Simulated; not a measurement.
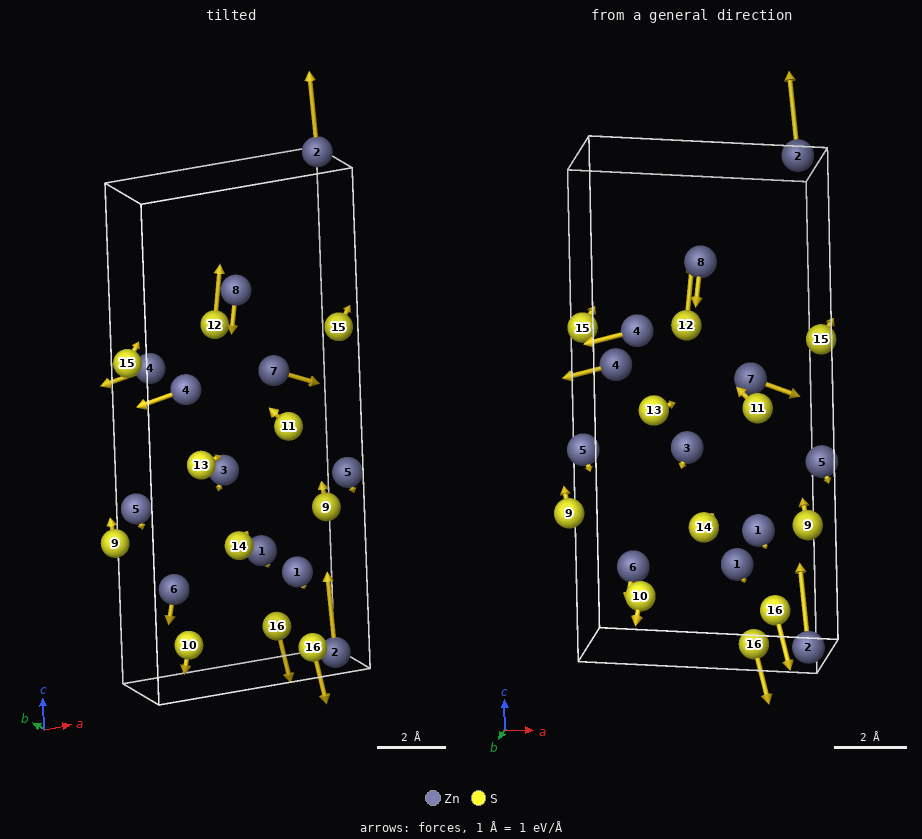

A spheres-only rendering, viewed slightly off an axis and from a general direction. The simulation cell is outlined; an atom on or near a face, edge or corner is repeated at each equivalent position. The arrows are the computed forces on the atoms.

System: ZnS. Computational set-up: DFT r2SCAN, scalar-relativistic, plane waves, PAW, a 500 eV plane-wave basis, 3×6×2 k-mesh, Gaussian smearing of 0.05 eV, no spin polarisation.

**Judging by the arrows, is the geometry relaxed?**

No. The atoms still feel forces of up to about 2 eV/Å, far above a usual threshold of 0.01 to 0.03 eV/Å.

**Name the atom under the greatest force.**

Zn2, about 2 eV/Å.

The structure was taken from a structure as deposited in the Crystallography Open Database. The crystal was then opened or pressed together across a cut. The program was used for an electronic-structure calculation on it.

The r2SCAN single point behind this (16 atoms in its input) took 2.7 min of wall time on 2 threads of Arm Neoverse V2, with a peak memory of 1.7 GiB. The host was shared, so the time is rough. The program was a development build.
